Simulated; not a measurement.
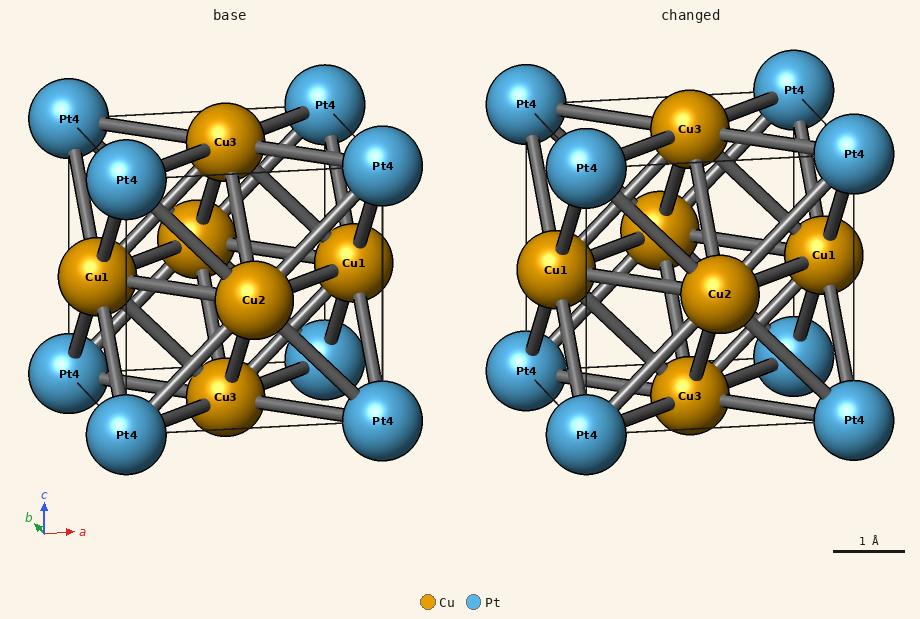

Left: a symmetric starting cell of Cu3Pt. Right: the same structure after one change, at the same scale. A ball-and-stick model of the cell of the calculation, seen slightly off an axis.

These are results of DFT PBE, scalar-relativistic, plane waves, PAW, not measurements. Settings: plane-wave cutoff 420 eV; k-point mesh 12 × 12 × 12; occupations gaussian; smearing width 0.1 eV; no spin polarisation.

### Which change leads from the left to the right?

All lengths are scaled by +4.4 % (volume +13.9 %), the atoms keeping their fractional coordinates. No relaxation follows. The starting cell wasn't computed here and needn't be at equilibrium, so the pressure needn't be due to the change alone.

### What does the change do?

Among the bonded contacts that change: Cu–Pt 2.623 → 2.740 Å, Cu–Cu 2.623 → 2.740 Å. The space group stays Pm-3m (No. 221). The pressure is −14.5 GPa (not all of it need come from the change, since the unchanged cell can be under pressure at this level too). All forces vanish by symmetry.

Cost: the PBE single point behind this (4 atoms in its input) took 6.6 s (wall time) on one thread (processor not recorded). The program was a development build.
